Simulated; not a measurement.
The input:

```
crystal:
  lattice:
    - [1.77102754, 8.11046161, 0.0]
    - [1.77102754, -8.11046161, 0.0]
    - [0.0, 0.0, -3.89576381]
  atoms:
    - { symbol: Sr, position: [0.3314, 0.6686, 0.75] }
    - { symbol: Sr, position: [0.6686, 0.3314, 0.25] }
    - { symbol: Cu, position: [0.061, 0.939, 0.75], spin: 1.0 }
    - { symbol: Cu, position: [0.939, 0.061, 0.25], spin: 1.0 }
    - { symbol: O, position: [0.945, 0.055, 0.75] }
    - { symbol: O, position: [0.055, 0.945, 0.25] }
    - { symbol: O, position: [0.178, 0.822, 0.75] }
    - { symbol: O, position: [0.822, 0.178, 0.25] }
kpoints:
  mp_grid: { grid: [5, 5, 5], shift: [0, 0, 0] }
  band_path:
    path:
      - [0.0, 0.0, 0.0]
      - [0.5, -0.5, 0.0]
      - [0.73807936, -0.26192064, 0.0]
      - [0.26192064, 0.26192064, 0.0]
      - [0.0, 0.0, 0.0]
      - [0.0, 0.0, -0.5]
      - [0.26192064, 0.26192064, -0.5]
      - [0.73807936, -0.26192064, -0.5]
      - [0.5, -0.5, -0.5]
      - [0.5, -0.5, 0.0]
      - [0.0, 0.0, 0.0]
    npoints: 6
magnetization:
  spin_polarized: true
scf:
  occupations: { method: fermi_dirac }
  lower_state_search: "off"
  max_iter: 200
hamiltonian:
  pseudopotentials: { kind: paw }
  xc: r2scan
  hubbard:
    projectors: all-electron-ortho-atomic
    sites: [{ species: Cu, l: d, u_eff: 5.75 }]
basis:
  ecutwfc: 500
  fft_grid_basis: typed
output:
  forces: true
  stress: true
  eigenvalues: true
  bader: true
  populations: true
  elf: true
  write_potential: true
  volumetric_format: npy
  dos:
    e_range: [-12, 8]
    de: 0.05
    projected: { site_lists: { Cu: [Cu], O: [O], Sr: [Sr] } }
checkpoint:
  read: saved_state
```

What Bader charges does it give?

The Bader charges are Sr +1.57 e, Cu +1.09 e and O from −1.41 to −1.26 e. Summed over the cell, Sr gives up most (3.1 e) and O takes most (5.3 e). The largest moments sit on Cu, up to 0.7 μB, all parallel; the cell's net moment is 2.0 μB.

The atoms aren't at rest in this cell (largest force 0.5 eV/Å), so the relaxed material can differ.

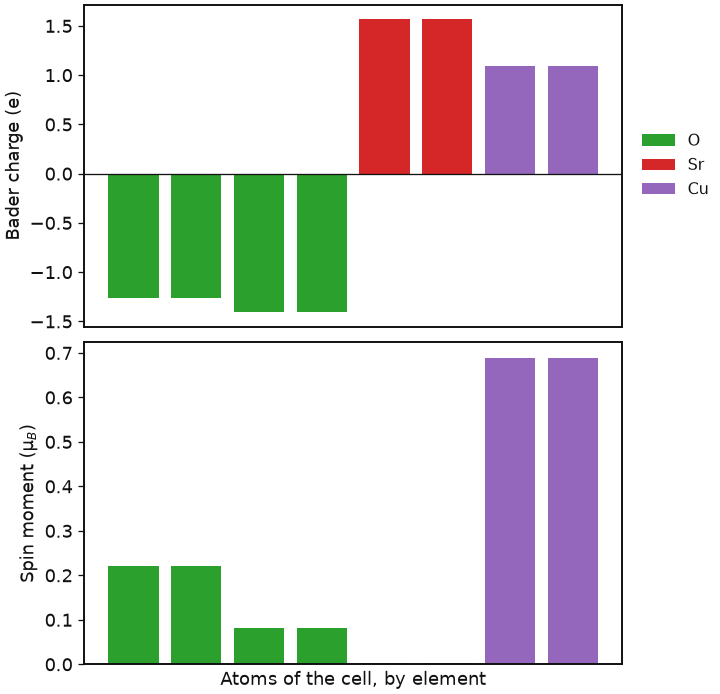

Bader charges of the atoms (positive: electrons lost), with their spin moments below.

Time and hardware: the run behind this (8 atoms in its input) took 3.2 min on one thread (processor not recorded). The program was a development build.
